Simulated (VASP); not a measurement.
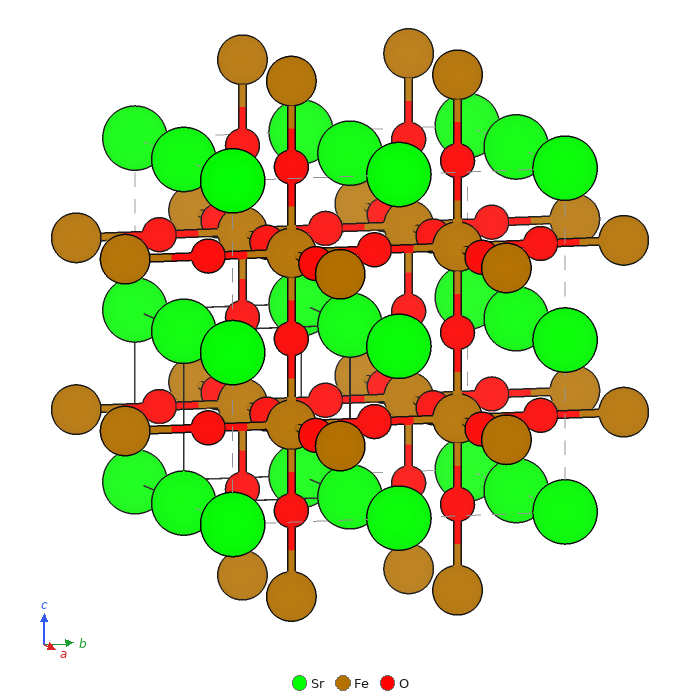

SrFeO₃ (space group Pm-3m, No. 221): a cell listed in the Materials Project, as set up for an electronic-structure calculation.

Bonds are taken as Fe–O below 2.2 Å; Sr is left out of the net, as the electropositive filling of the structure; no other contact counts. Atoms with one bond or none are removed and atoms with two bonds are replaced by edges, until no such atom is left.

> What kind of net remains, and which atoms are its nodes?

A uninodal 6-connected, three-periodic net: Fe is a 6-connected node. O becomes part of the edges.

> Does the net have a name?

It is the pcu net, known from NaCl, ReO3 and the B-X framework of perovskite.

> Is the net interpenetrated?

It is a single net, without interpenetration.

> How many nodes does the smallest cycle have?

Four.

The simplified net, drawn on the atoms' positions. Nodes are coloured by element. Edges to nodes outside the piece are drawn as stubs.

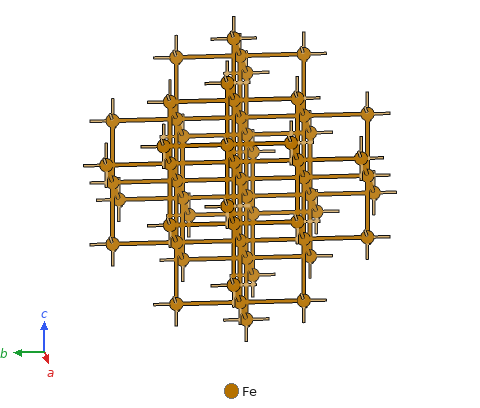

Run time: the PBEsol single point behind this (5 atoms in its input) needed 27 s of wall time on 2 MPI ranks of AMD EPYC 9R45 (Zen 5). Command: `mpirun -np 2 vasp_std > vasp.out`. The host was shared with other jobs.
